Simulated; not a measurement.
```yaml
crystal:
  lattice:
    - [3.52663, 0.00000, 0.00000]
    - [0.00000, 3.52663, 0.00000]
    - [0.00000, 0.00000, 7.05326]
  atoms:
    - { symbol: Al, position: [0.00000, 0.00000, 0.00000] }
    - { symbol: Co, position: [0.50000, 0.50000, 0.00000] }
    - { symbol: Co, position: [0.50000, 0.00000, 0.25000] }
    - { symbol: Co, position: [0.00000, 0.50000, 0.25000] }
    - { symbol: Al, position: [0.00000, 0.00000, 0.50000] }
    - { symbol: Co, position: [0.50000, 0.50000, 0.50000] }
    - { symbol: Co, position: [0.50000, 0.00000, 0.75000] }
    - { symbol: Co, position: [0.00000, 0.50000, 0.75000] }
```

Space group Pm-3m (the run itself found P4mm); a cell that goes back to a database of computed crystals (as listed there, or changed since), not necessarily the ambient phase; computed pressure about −4 GPa in this cell; spin-polarised.

The calculation used DFT PBEsol, scalar-relativistic, plane waves, PAW.

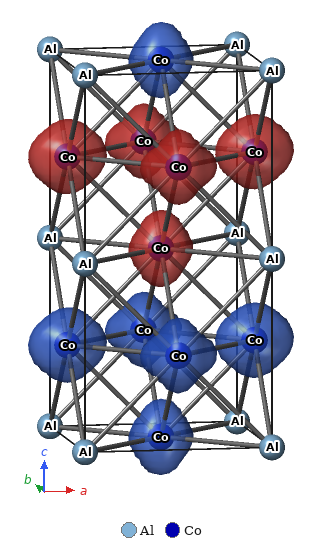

AlCo$_{3}$. Isosurfaces of the magnetisation density (up minus down) at +0.15 (blue) and −0.15 e/Å³ (red), seen slightly off an axis. Sticks mark near contacts.

In a PAW calculation such maps are meaningful between the atoms, not at the nuclei.

Question: Where is the spin, and how is it ordered?

Answer: The largest spin moments sit on Co: +0.8 μB (×2), +0.6 μB, −0.6 μB and −0.8 μB (×2) in one cell of 8 atoms: antiferromagnetic in this solution, which needn't be the ground state, with some nearest magnetic neighbours parallel and some opposed. The cell of the calculation (8 atoms) carries 0.0 μB of net spin moment.

The PBEsol single point behind this (8 atoms in its input) took 2 min (wall time) on one thread of Intel Xeon Platinum 8375C (Ice Lake), with a peak memory of 1 GiB. Command: `dft run input.yaml --threads 1 --pin off --max-ram 2560MiB --backend cpu --events-out ev --progress --plain --runs-dir out`. The host was shared with other jobs. The program was a development build.
